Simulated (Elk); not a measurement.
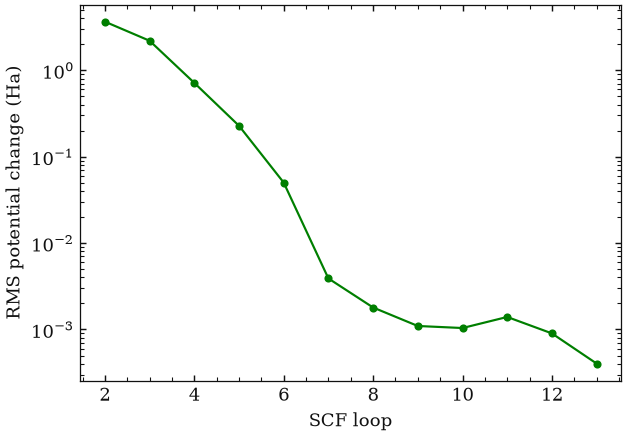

Figure. SCF loops of a calculation: RMS potential change. The run: Ni (P-1, 2 atoms in the cell; equal xy, yz and zx shear strains of +2 %), by DFT, PBE, all-electron APW+lo, Dirac cores, scalar-relativistic bands in Elk; R·Gmax 8, smearing of 0.054 eV, 15×15×8 k-mesh, collinear spins. The target for the potential change is 10⁻⁶ Ha, and the program also tests an averaged energy change.

It was still iterating, at step 13, when the time limit ended it. The potential change is still falling at the last step (down to 4 × 10⁻⁴). The potential change starts near 4 and ends near 4 × 10⁻⁴ Ha.

Run time: the Elk run behind this (2 atoms in its input) was stopped at its time limit after 13 min of wall time on one thread of Arm Neoverse V2. The command was `OMP_NUM_THREADS=1 elk`. The host was shared, so the time is rough.
